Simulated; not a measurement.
**What a change does: single-point calculation on AlNi**

System: AlNi (I4/mmm, 4 atoms in the cell).
Method of run 1: DFT PBE, scalar-relativistic, plane waves, PAW, no spin polarisation.

The structure derives from an entry of the Crystallography Open Database. Text and figures count atoms from 1; the logs count them from 0 in places.

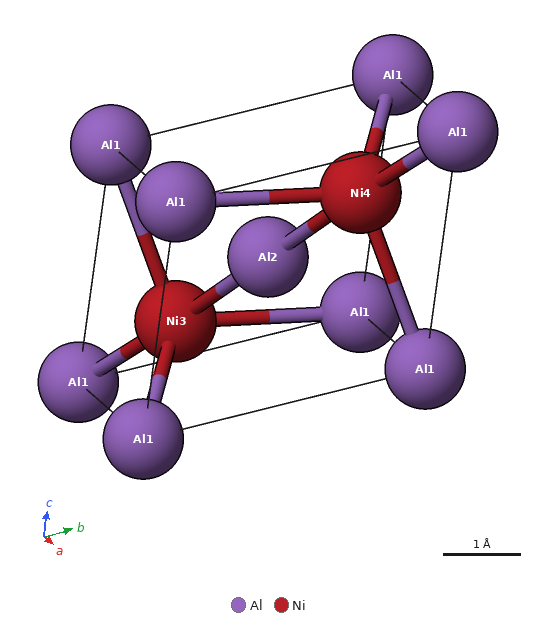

Fig. 1: The input geometry (ball-and-stick view of the cell of the calculation, seen slightly off an axis; atoms are numbered from 1 in the order of the input). Near neighbours in the crystal (not all of them lie inside the picture): Al has 8 Ni at 2.48 to 2.53 Å; Ni has 8 Al at 2.48 to 2.53 Å and 6 Ni at 2.80 to 2.98 Å.

## The input, run 1
```yaml
crystal:
  lattice:
    - [-2.893083528, 0.0, -2.893083528]
    - [0.0, -2.893083528, -2.893083528]
    - [-2.893083528, -2.893083528, 0.0]
  atoms:
    - { symbol: Al, position: [0.0, 0.0, 0.0] }
    - { symbol: Al, position: [0.5, 0.5, 0.5] }
    - { symbol: Ni, position: [0.2577771692, 0.2577771692, 0.2422228308] }
    - { symbol: Ni, position: [0.7422228308, 0.7422228308, 0.7577771692] }
basis:
  ecutwfc: 420
kpoints:
  mp_grid: { grid: [18, 18, 18] }
hamiltonian:
  xc: pbe
scf:
  occupations: { method: gaussian, width: 0.15 }
output:
  forces: true
  stress: true
  eigenvalues: true
```

Launched with:
```bash
dft run input.yaml --threads 2 --pin off --max-ram 5120MiB --backend cpu --events-out ev --progress --plain --runs-dir out
```

Hardware: 2 threads of Arm Neoverse V2, 24 GiB of memory available, shared host.

## Output, shortened to warnings, some set-up lines, iterations and results (run 1)
```
Basis set: ecut = 420 eV, 941 PW (Γ), exchange–correlation on 60×60×60 points (8 copies of the dense FFT grid, shifted against one another)
Symmetry: 16 space group operations
k-points: 480 of 5832
Initial density: superposition of atomic densities (neutral atoms: chi_scale 0, normalization atom), corrected by the library's trained network
[...]
SCF iter   1: F=—  HF=-12757.059088 eV  |F-HF|=—  |Δ(HF+E_count)|=         —  Δρ=1.51e-3  dr2=5.92e-4  ethr=1.77e-3  ⟨swp⟩=5.2  Hψ=53300  notcnv=0
SCF iter   2: F=—  HF=-12757.058918 eV  |F-HF|=—  |Δ(HF+E_count)|=   1.70e-4  Δρ=7.80e-4  dr2=1.77e-4  ethr=1.41e-6  ⟨swp⟩=2.1  Hψ=23300  notcnv=0
SCF iter   3: F=—  HF=-12757.058967 eV  |F-HF|=—  |Δ(HF+E_count)|=   4.91e-5  Δρ=1.44e-4  dr2=5.27e-6  ethr=4.22e-7  ⟨swp⟩=2.2  Hψ=17939  notcnv=0
SCF iter   4: F=—  HF=-12757.058940 eV  |F-HF|=—  |Δ(HF+E_count)|=   2.72e-5  Δρ=5.68e-5  dr2=1.75e-6  ethr=1.26e-8  ⟨swp⟩=2.1  Hψ=20436  notcnv=0
SCF iter   5: F=—  HF=-12757.058940 eV  |F-HF|=—  |Δ(HF+E_count)|=   3.86e-7  Δρ=3.18e-5  dr2=2.83e-7  ethr=4.16e-9  ⟨swp⟩=2.2  Hψ=16821  notcnv=0
SCF iter   6: F=-12757.058940 eV  HF=-12757.058940 eV  |F-HF|=5.83e-8  |Δ(HF+E_count)|=   4.22e-8  Δρ=1.91e-5  dr2=9.02e-8  ethr=2.38e-10  ⟨swp⟩=5.1  Hψ=43126  notcnv=0
SCF 1 converged in 6 iterations: F = -12757.058940 eV  dr2 = 9.02e-8
SCF converged after 6 iterations
Free energy (F): -12757.058940 eV
Harris-Foulkes:  -12757.058940 eV  (|F-HF|=5.83e-8)
Internal energy: -12757.040420 eV  (E = F + TS)
E sigma→0 (E₀):  -12757.049680 eV
Entropy (-TS):   -0.018519 eV (-4.630 meV/atom)
Fermi energy:    13.768626 eV
--- Per-component energies (eV) ---
  E_band       = -679.989913
  E_kinetic    = 621.217666
  E_local      = -8932.344146  (includes V_loc(G=0)·N_el)
  E_nonlocal   = 1295.527007
  E_hartree    = 3843.305580
  E_xc         = -252.166575
  E_vxc        = -280.742359  (∫ρ·V_xc dr)
  E_paw        = -4200.795497  (= ΣΔE_a)
  E_vpaw       = -1070.234805  (= ΣTr[D̂ρ^β])
  E_aug_tail   = 0.000956  (compensation charges beyond the density's cutoff)
  E_ewald      = -5131.785412
  E_smearing   = -0.018519  (= −TS)
  E_closure    = -0.000000  (closes the sum)
  Σ components = -12757.058940   (vs F -12757.058940, Δ=0.00e0)
--- Forces (eV/Å), atoms counted from 1 ---
  atom   1  Al     0.00000000    -0.00000000     0.00000000
  atom   2  Al     0.00000000     0.00000000     0.00000000
  atom   3  Ni     0.00000000     0.00000000     0.26220867
  atom   4  Ni    -0.00000000     0.00000000    -0.26220867
  max |Σ_I F_I| component: 3.16e-30 eV/Å
--- Stress (GPa, compression-positive) ---
        0.125681       0.000000       0.000000
        0.000000       0.125681       0.000000
       -0.000000       0.000000       0.347700
  P = ⅓ Tr σ = 0.1997 GPa (1.997 kbar)
```

For run 2 the input was changed thus:
```diff
+  max_iter: 60
+magnetization:
+  spin_polarized: true
+  initial_magnetization: 7
```

How does run 2 compare with run 1?

The energy is the same within 0.01 meV per atom. With spin allowed, the absolute moment of the cell comes to 0.00 μB. The SCF takes 13 iterations against 6. On the same kind of shared host run 2 took about 4.4 times as long. The two runs start from different initial densities, which also moves the count.

## Output, shortened to warnings, some set-up lines, iterations and results (run 2)
```
Warning: where an SCF of this run starts from atoms to list the orders of its open shells, Al (sites 0, 1, from 0) starts with 1.00 μB on its 3p shell, in the place of the 1.75 μB that the deck gives it: its open shells can hold no more by Hund's first rule. To start from spheres of the given moment, type scf.initial_density.shell_occupations: []
WARN: the starting moments were not kept: the SCF closed with an absolute magnetisation of 1.4e-7 μB, where they sum to 7 μB in size (4 sites). That is at most 0.1 of that sum. Measured as dr2_m measures the in/out step, that magnetisation stands 5.7e-15 eV from none, at or under the dr2_threshold of 1.0e-7 eV: it is no larger than a step whose dr2_m would equal this threshold. The system may …
Basis set: ecut = 420 eV, 941 PW (Γ), exchange–correlation on 60×60×60 points (8 copies of the dense FFT grid, shifted against one another)
Symmetry: 16 space group operations
k-points: 480 of 5832
Initial density: superposition of atomic densities (chi_scale 0.1, normalization cell)
[...]
SCF iter   1: F=—  HF=-12742.228241 eV  |F-HF|=—  |Δ(HF+E_count)|=         —  Δρ=9.50e-2 (↑2.34e-2 ↓9.50e-2)  dr2=3.90e0  dr2_m=9.08e-1  M=7.000 μB ∫|m|=7.000 μB  β_m=0.30  …
SCF iter   2: F=—  HF=-12752.323158 eV  |F-HF|=—  |Δ(HF+E_count)|=         —  Δρ=2.07e-1 (↑1.26e-1 ↓2.07e-1)  dr2=2.96e0  dr2_m=1.22e1  M=0.655 μB ∫|m|=0.655 μB  β_m=0.30  …
SCF iter   3: F=—  HF=-12754.615226 eV  |F-HF|=—  |Δ(HF+E_count)|=    2.29e0  Δρ=1.33e-1 (↑1.09e-1 ↓1.33e-1)  dr2=7.22e-1  dr2_m=6.48e0  M=0.498 μB ∫|m|=0.498 μB  β_m=0.63  …
SCF iter   4: F=—  HF=-12758.456654 eV  |F-HF|=—  |Δ(HF+E_count)|=    3.84e0  Δρ=9.81e-2 (↑6.13e-2 ↓9.81e-2)  dr2=7.95e0  dr2_m=1.68e-1  M=0.063 μB ∫|m|=0.064 μB  β_m=0.48  …
SCF iter   5: F=—  HF=-12757.125997 eV  |F-HF|=—  |Δ(HF+E_count)|=    1.33e0  Δρ=8.51e-3 (↑8.14e-3 ↓8.51e-3)  dr2=1.98e-1  dr2_m=1.41e-3  M=0.013 μB ∫|m|=0.023 μB  β_m=0.73  …
SCF iter   6: F=—  HF=-12757.055651 eV  |F-HF|=—  |Δ(HF+E_count)|=   7.03e-2  Δρ=2.24e-3 (↑2.24e-3 ↓2.23e-3)  dr2=1.06e-2  dr2_m=4.55e-5  M=0.001 μB ∫|m|=0.003 μB  β_m=0.87  …
SCF iter   7: F=—  HF=-12757.060700 eV  |F-HF|=—  |Δ(HF+E_count)|=   5.05e-3  Δρ=4.60e-3 (↑4.60e-3 ↓4.51e-3)  dr2=2.35e-2  dr2_m=1.17e-6  M=0.000 μB ∫|m|=0.000 μB  β_m=0.87  …
SCF iter   8: F=—  HF=-12757.059017 eV  |F-HF|=—  |Δ(HF+E_count)|=   1.68e-3  Δρ=6.73e-4 (↑6.73e-4 ↓5.52e-4)  dr2=4.67e-4  dr2_m=2.37e-6  M=-0.000 μB ∫|m|=0.000 μB  β_m=0.93  …
SCF iter   9: F=—  HF=-12757.058953 eV  |F-HF|=—  |Δ(HF+E_count)|=   6.37e-5  Δρ=1.09e-4 (↑1.09e-4 ↓9.63e-5)  dr2=1.79e-5  dr2_m=3.14e-8  M=0.000 μB ∫|m|=0.000 μB  β_m=0.97  …
SCF iter  10: F=—  HF=-12757.058940 eV  |F-HF|=—  |Δ(HF+E_count)|=   1.28e-5  Δρ=6.24e-5 (↑6.24e-5 ↓5.81e-5)  dr2=5.61e-6  dr2_m=2.88e-9  M=0.000 μB ∫|m|=0.000 μB  β_m=0.98  …
SCF iter  11: F=—  HF=-12757.058940 eV  |F-HF|=—  |Δ(HF+E_count)|=   6.07e-7  Δρ=3.03e-6 (↑1.47e-6 ↓3.03e-6)  dr2=5.24e-9  dr2_m=6.66e-10  M=0.000 μB ∫|m|=0.000 μB  β_m=0.99  …
SCF iter  12: F=—  HF=-12757.058940 eV  |F-HF|=—  |Δ(HF+E_count)|=   5.20e-9  Δρ=1.62e-6 (↑1.37e-6 ↓1.62e-6)  dr2=3.17e-9  dr2_m=7.18e-12  M=0.000 μB ∫|m|=0.000 μB  β_m=1.00  …
SCF iter  13: F=-12757.058940 eV  HF=-12757.058940 eV  |F-HF|=2.55e-11  |Δ(HF+E_count)|=  1.46e-11  Δρ=1.53e-7 (↑1.53e-7 ↓1.47e-7)  dr2=2.79e-11  dr2_m=2.20e-14  M=-0.000 μB …
SCF 1 converged in 13 iterations: F = -12757.058940 eV  dr2 = 2.79e-11
WARN: the starting moments were not kept: the SCF closed with an absolute magnetisation of 1.4e-7 μB, where they sum to 7 μB in size (4 sites). That is at most 0.1 of that sum. Measured as dr2_m measures the in/out step, that magnetisation stands 5.7e-15 eV from none, at or under the dr2_threshold …
SCF converged after 13 iterations
Magnetization: -0.0000 μB (21.0000 up, 21.0000 down)
Absolute magnetization: 0.0000 μB (∫|ρ↑−ρ↓|, with the PAW one-centre terms)
Spin contamination: 0.0000 ħ² per cell (⟨S²⟩ above its minimum at these occupations)
Per-site moments (μB) at R_I (Å): [(-1.6455571956477258e-8, 1.0229073051899262), (-1.6455572072088967e-8, 1.0229073051899262), (-2.161386864300742e-8, 1.0229073051899262), (-2.1613868646318622e-8, 1.0229073051899262)]
Free energy (F): -12757.058940 eV
Harris-Foulkes:  -12757.058940 eV  (|F-HF|=2.55e-11)
Internal energy: -12757.040420 eV  (E = F + TS)
E sigma→0 (E₀):  -12757.049680 eV
Entropy (-TS):   -0.018520 eV (-4.630 meV/atom)
Fermi energy:    13.768673 eV
--- Per-component energies (eV) ---
  E_band       = -679.987228
  E_kinetic    = 621.218969
  E_local      = -8932.322369  (includes V_loc(G=0)·N_el)
  E_nonlocal   = 1295.521591
  E_hartree    = 3843.287802
  E_xc         = -252.167417
[...]
```

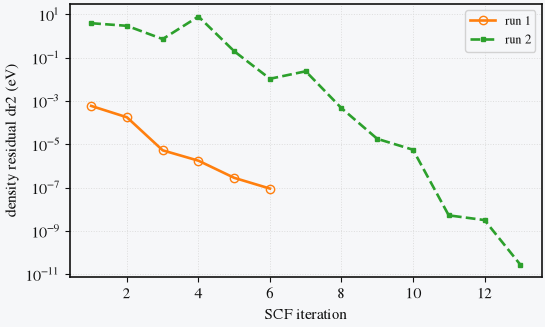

Fig. 2: Convergence of the two runs: density residual dr2 against the SCF iteration. Run 1 takes 6 iterations in all, and run 2 takes 13.

## The two runs side by side

```tsv
quantity	run 1	run 2
outcome	converged	converged
free energy per atom (eV)	−3189.2647	−3189.2647
energy per atom, smearing taken to zero (eV)	−3189.2624	−3189.2624
gap on the mesh (eV)	0.00	0.00
pressure (GPa)	0.20	0.20
largest force (eV/Å)	0.262	0.262
SCF iterations	6	13
irreducible k-points	480	480
plane waves at Γ	941	941
net moment of the cell (μB)	–	0.00
absolute moment of the cell (μB)	–	0.00
wall time (shared host)	9.6 s	42 s
```

For run 1: The run has no spin polarisation, so a magnetic state may lie lower. For run 2: The input was spoiled on purpose: a spin that needn't suit the system (`magnetization`). It hardly changed the energy here: the run converged to that of the sound run within 1 meV per atom. Warnings: starting moments were lost or changed.
